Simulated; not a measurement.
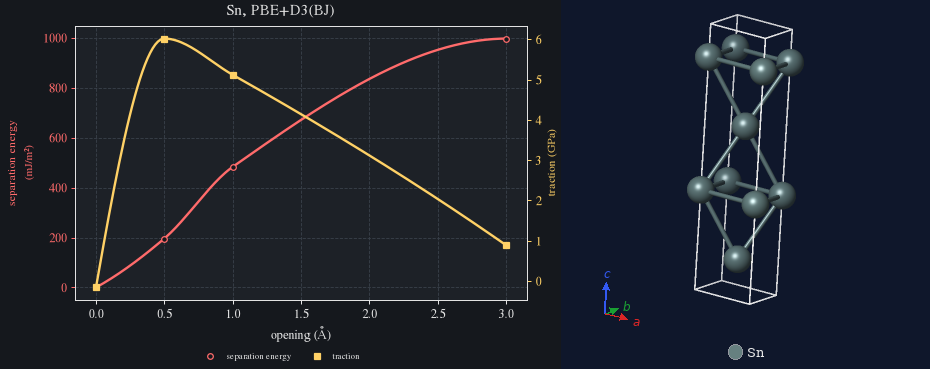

Plotted: separation energy and traction against opening for Sn, space group I4/mmm (No. 139). The cell is drawn beside the plot.

Structure:
```xyz
4
Lattice="-1.7544 1.7546 -2.1675 -1.7544 -1.7546 2.1675 0.0000 7.0185 8.6700" Properties=species:S:1:pos:R:3 pbc="T T T"
Sn    0.0000    6.1411    7.5862
Sn   -1.7544    0.8773    1.0837
Sn    0.0000    2.6319    3.2512
Sn   -1.7544    4.3865    5.4187
```

Calculation: rigid opening of a crystal across a plane by lengthening cell vector c along the normal, one cut a cell, unrelaxed, by plane-wave density functional theory with PAW datasets, free energies less that of the undisturbed cell; scalar-relativistic. Level: PBE with D3(BJ), no spin polarisation.

- wave cutoff: 420 eV
- k mesh: 20×20×6
- occupations: Gaussian
- smearing width: 0.15 eV
- k shift: (0, 0, 0) (mesh steps)
- start: relaxed
- height of the cut: 0 (fraction of cell vector c)

### How does the separation energy vary with opening?

It rises from 0.0 mJ/m² at opening 0.0 Å to 996.7 mJ/m² at 3.0 Å.

### What does the traction do across the range?

It goes from −0.16 GPa at opening 0.0 Å to 0.89 GPa at 3.0 Å, not monotonically, with a high of 6.02 GPa at 0.5 Å.

Run times: 4 of the runs behind this (PBE+D3(BJ) single point; inputs of 4 atoms) took 54 to 73 s of wall time each, on 2 threads of Arm Neoverse V2. Launch command: `dft run input.yaml --threads 2 --pin off --max-ram 5120MiB --backend cpu --events-out ev --progress --plain --runs-dir out`. The hosts were shared, so the times are rough. The program was a development build.
